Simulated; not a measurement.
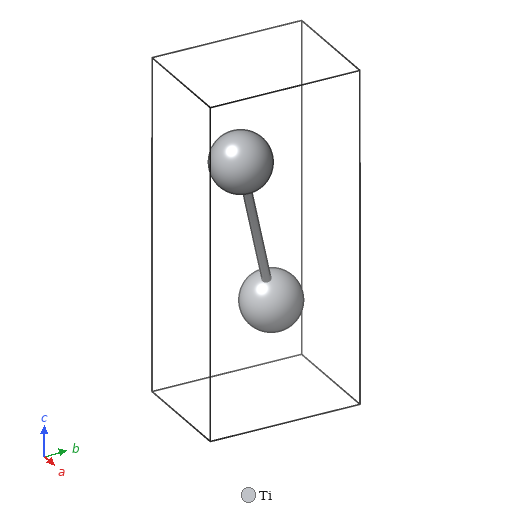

System: Ti, space group P6_3/mmc (No. 194). The picture shows the conventional cell.

Input of the run:
```
crystal:
  lattice:
    - [2.6958619967, 0.0, 0.0]
    - [-1.3479309983, 2.3346849743, 0.0]
    - [0.0, 0.0, 4.3246816493]
  atoms:
    - { symbol: Ti, position: [0.3333333333, 0.6666666667, 0.25] }
    - { symbol: Ti, position: [0.6666666667, 0.3333333333, 0.75] }
basis:
  ecutwfc: 420
kpoints:
  mp_grid: { grid: [18, 18, 10] }
hamiltonian:
  xc: pbesol
scf:
  occupations: { method: fermi_dirac, width: 0.15 }
output:
  eigenvalues: true
phonons:
  method: dfpt
  eigenvectors: true
```

Launched with:
```bash
dft run input.yaml --threads 1 --pin off --max-ram 3072MiB --backend cpu --events-out ev --progress --plain --runs-dir out
```

Method: harmonic phonon frequencies at the zone centre with atoms at rest in the given cell, without the long-range term of polar modes, the three translations left out, imaginary frequencies are negative; plane waves with PAW datasets, Γ-centred k mesh. Level: PBEsol, no spin polarisation.

```json
{"setting": "wave cutoff", "value": "420 eV"}
{"setting": "k mesh", "value": "18×18×10"}
{"setting": "occupations", "value": "Fermi–Dirac"}
{"setting": "smearing width", "value": "0.15 eV"}
{"setting": "pressure", "value": "35 GPa"}
{"setting": "phonon method", "value": "linear response"}
```

What does the calculation give for the zone-centre optical phonon frequencies (the three acoustic modes are left out)?

No frequency is imaginary, so the structure is stable to these displacements (zone-boundary modes weren't tested here). The highest mode lies at 327.7 cm⁻¹. The optical modes lie at 56.9 (×2), 327.7 cm⁻¹.

```tsv
frequency (cm⁻¹)
56.9
56.9
327.7
```

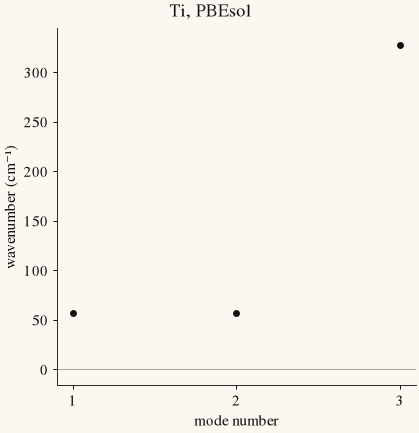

Limits of the calculation: metal sensitive to the k mesh.

The PBEsol phonon run behind this needed 35 s on one thread of Intel Xeon 6975P-C (Granite Rapids), with a peak memory of 1.2 GiB. The host was shared, and the program was a development build.
